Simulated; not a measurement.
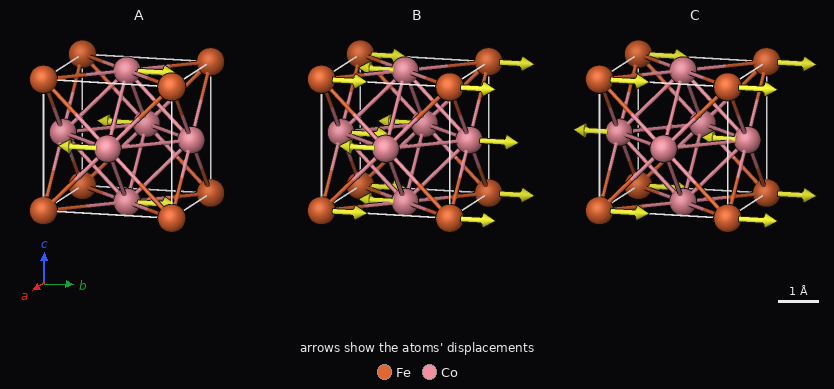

Modes of solid FeCo₃, space group Pm-3m (No. 221), at the zone centre (one member of each degenerate set). The yellow arrows are the displacements of the atoms (eigenvector over the root of the mass), of arbitrary overall length and sign. A ball-and-stick model of the cell of the calculation, seen slightly off an axis.

The calculation used DFT LDA, scalar-relativistic, plane waves, PAW.

The frequencies depend somewhat on the k-mesh and the smearing.

**Which are infrared-active and which Raman-active?**

A is T₂u, silent by symmetry (neither infrared- nor Raman-active) (215 cm⁻¹). B is T₁u, infrared-active by symmetry (287 cm⁻¹). C is T₁u, infrared-active by symmetry (218 cm⁻¹). The crystal has a centre of inversion, so no mode is both. In a metal the free carriers screen the infrared response.

Timing: the LDA phonon run behind this needed 4.8 min on 2 threads of virtual AMD Turin (Zen 5), with a peak memory of 3.3 GiB. The host was shared with other jobs. The program was a development build.
